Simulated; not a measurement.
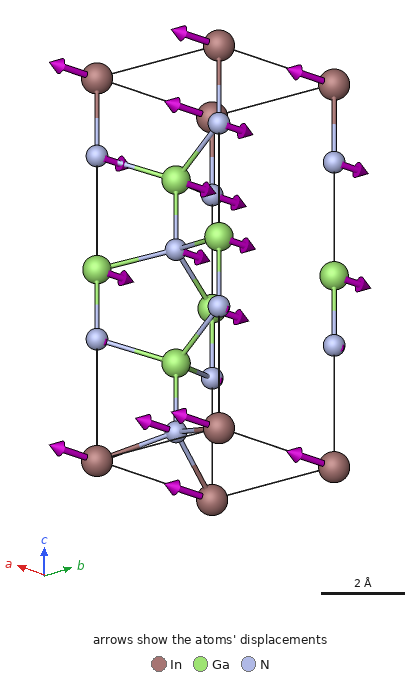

The lowest optical mode of a crystal of InGa$_{3}$N$_{4}$, space group P3m1 (No. 156), at the zone centre. The purple arrows give the relative displacements of the atoms. Style: ball-and-stick. Shown: the cell of the calculation, from a free direction.

These are results of DFT PBE, scalar-relativistic, plane waves, PAW, not measurements. Set-up: plane-wave cutoff 420 eV; k-point mesh 12 × 12 × 4; occupations gaussian; smearing width 0.05 eV; no spin polarisation.

Frequencies are those without the non-analytic (LO–TO) term.

Is the structure stable against all modes at this point?

Yes: this softest mode has a real frequency, and so have all others here. That speaks for this wave vector alone: the rest of the zone isn't judged here. This is the E mode (doubly degenerate; one member of the set is drawn) at 77 cm⁻¹, the lowest optical level, infrared- and Raman-active by symmetry. All motion is along a; it mainly bends the In–N, Ga–N bonds; the kinetic energy is shared as In 51 %, Ga 37 %, N 12 %.

The PBE phonon run behind this took 8.8 min of wall time on 2 threads of Intel Xeon Platinum 8488C (Sapphire Rapids), with a peak memory of 0.95 GiB. The host was shared, so the time is rough. The program was a development build.
